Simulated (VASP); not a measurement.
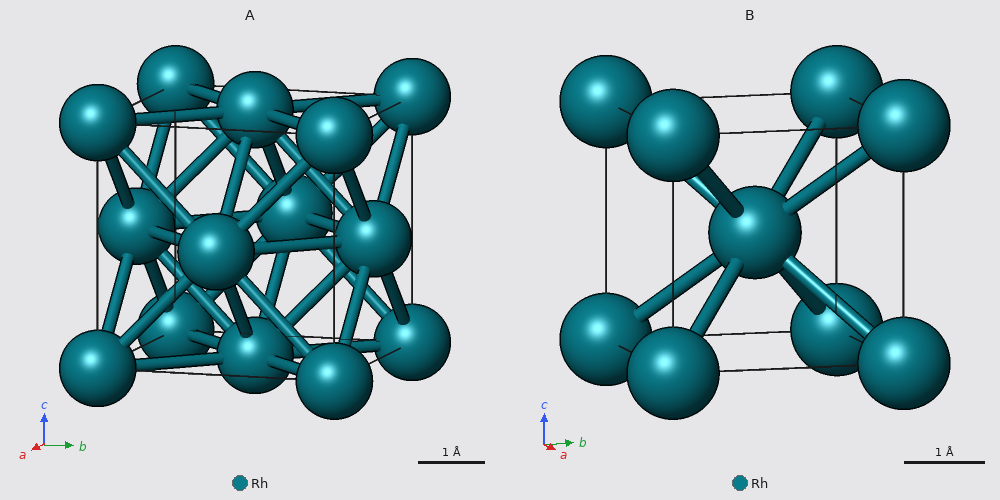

Two structures of Rh, each relaxed (cell and atoms) at zero pressure; conventional cells in solid outline, small ones repeated, each panel with its own scale. Alike in all runs: VASP 6.6.1; functional PBEsol; VASP's PAW PBE potentials, release 64 (Rh_pv); cutoff 300 eV; occupations gaussian, width 0.1 eV; no spin polarisation; no spin-orbit coupling.

### Name the structure in each panel.

A: face-centred cubic (Cu type), Fm-3m; B: body-centred cubic (W type), Im-3m.

### Rank them by energy, lowest first.

A, then B (+389 meV/atom), static energies at zero smearing.

### Collect the results in a table.

| panel | space group | E − E(lowest) (meV/atom) | volume (Å³/atom) |
| --- | --- | --- | --- |
| A | Fm-3m | 0 | 13.5 |
| B | Im-3m | 389 | 13.9 |

The starts are database entries or structure types tried for this composition, and the most stable form need not be among them.

Run times: two timed runs behind this (PBEsol cell relaxation) needed 18 s of wall time each, on one MPI rank of AMD EPYC 9R45 (Zen 5) or Intel Xeon Platinum 8488C (Sapphire Rapids). Launch command: `mpirun -np 1 vasp_std > vasp.out`. The hosts were shared, so the times are rough.
